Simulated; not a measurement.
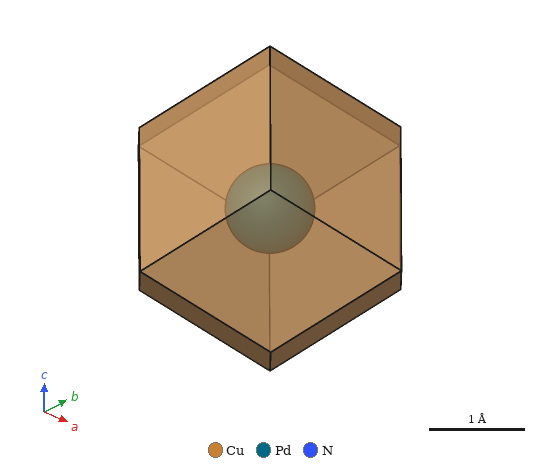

Voronoi–Dirichlet polyhedron, computed geometrically; every face belongs to one neighbour and no atomic radii are used. Central atom: Pd (1b) in Cu₃PdN; faces take the colour of the neighbour behind them. Source: the end point of a relaxation with the program, DFT PBE, scalar-relativistic, plane waves, PAW.

Cu3PdN, space group Pm-3m (No. 221), a = 3.885 Å, b = 3.885 Å, c = 3.885 Å, α = 90.00°, β = 90.00°, γ = 90.00°

```json
{"site": "Cu", "Wyckoff": "3d", "x": "0.5000", "y": "0.0000", "z": "0.0000"}
{"site": "Pd", "Wyckoff": "1b", "x": "0.5000", "y": "0.5000", "z": "0.5000"}
{"site": "N", "Wyckoff": "1a", "x": "0.0000", "y": "0.0000", "z": "0.0000"}
```

Question: Give the Voronoi index ⟨n3,n4,n5,n6,…⟩ (numbers of faces with 3, 4, 5, 6 … edges).

Answer: 12 faces, index ⟨0,12,0,0⟩: a rhombic dodecahedron, as in the face-centred cubic structure.

Question: Tabulate the neighbours by distance and solid angle.

Answer:
| neighbour | faces | distance (Å) | solid angle (% of sphere) |
| --- | --- | --- | --- |
| Cu | 12 | 2.75 | 100.0 |

The PBE cell relaxation behind this (5 atoms in its input) took 40 s (wall time) on one thread of Arm Neoverse V1. Launch command: `dft run input.yaml --threads 1 --pin off --max-ram 2560MiB --backend cpu --events-out ev --progress --plain --runs-dir out`. The host was shared, and the program was a development build.
